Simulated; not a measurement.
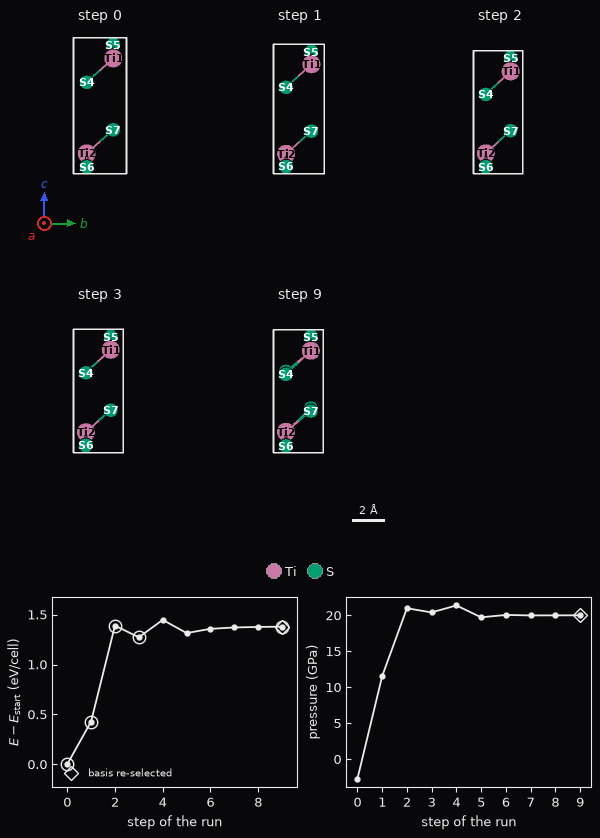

Frames of a relaxation of crystalline TiS₃ (set up in P2_1/m), marked on the history of the run. Style: ball-and-stick. Shown: the cell of the calculation, along the a axis.

The run lets cell and atoms move.

Level of theory: Kohn-Sham DFT of a periodic cell, PBEsol, built-in PAW.

Input file:
```yaml
crystal:
  lattice:
    - [4.9476, 0.0, 0.0]
    - [0.0, 3.3787, 0.0]
    - [-1.159538379, 0.0, 8.6707107643]
  atoms:
    - { symbol: Ti, position: [0.7128, 0.75, 0.849] }
    - { symbol: Ti, position: [0.2872, 0.25, 0.151] }
    - { symbol: S, position: [0.1117, 0.75, 0.327] }
    - { symbol: S, position: [0.8883, 0.25, 0.673] }
    - { symbol: S, position: [0.2399, 0.75, 0.9486] }
    - { symbol: S, position: [0.7601, 0.25, 0.0514] }
    - { symbol: S, position: [0.5386, 0.75, 0.3236] }
    - { symbol: S, position: [0.4614, 0.25, 0.6764] }
hamiltonian:
  xc: pbesol
  pseudopotentials: { kind: paw }
kpoints:
  mp_grid: { grid: [5, 6, 3] }
scf:
  occupations: { method: fermi_dirac, width: 0.05 }
output:
  forces: true
  stress: true
  eigenvalues: true
relax:
  f_tol: 0.01
  max_steps: 40
  cell: { stress_tol: 0.05, p_target: 20.0 }
```

Launched with:
```bash
dft run input.yaml --threads 4 --pin off --max-ram 11264MiB --backend cpu --events-out ev --progress --plain --runs-dir out
```

Question: Describe the path.

Answer: The largest moves relative to the cell, 0.28 Å, are those of S atoms. By element the largest moves are S 0.28 Å, Ti 0.16 Å. The volume changes by −22.3 %, with a 4.948 → 4.515 Å (−8.7 %), b 3.379 → 3.175 Å (−6.0 %), c 8.748 → 7.932 Å (−9.3 %), β 97.6° → 97.8°. Near-neighbour distances that change, for instance: S–S 2.832 → 2.415 Å, S–Ti 2.638 → 2.426 Å, Ti–Ti 3.379 → 3.175 Å, S–Ti 2.603 → 2.434 Å. Bond angles that change, for instance: Ti–S–Ti 141.5° → 136.6°, Ti–S–Ti 87.8° → 83.1°. The space group stays P2_1/m (No. 11). The energy rises by 1.379 eV per cell of the calculation in 8 accepted moves (9 points after the start). With the target pressure of 20 GPa, the enthalpy E + pV changes by −2.650 eV per cell of the calculation. Largest force component: 1.1 eV/Å at the start, 0.006 eV/Å at the end. The pressure goes from −2.73 to 20.01 GPa. At 1 point the geometry stayed and the basis and grid were re-selected for the new cell (energy shift of 2.7 meV per cell of the calculation at most each time). From step 0 to 1: S atoms move most (0.06 Å), volume −13.4 %, energy +0.429 eV per cell of the calculation. From step 1 to 2: S atoms move most (0.18 Å), volume −9.7 %, energy +0.961 eV per cell of the calculation. From step 2 to 3: S atoms move most (0.05 Å), volume +0.6 %, energy −0.117 eV per cell of the calculation. From step 3 to 9: S atoms move most (0.11 Å), volume −1.1 %, energy +0.106 eV per cell of the calculation.

Limits of the set-up: layers or molecules are held without a dispersion correction, so their spacing is unreliable.

The PBEsol cell relaxation behind this (8 atoms in its input) took 9.4 s (wall time) on 4 threads of AMD EPYC 9R45 (Zen 5), with a peak memory of 0.63 GiB. The host was shared, so the time is rough. The program was a development build.
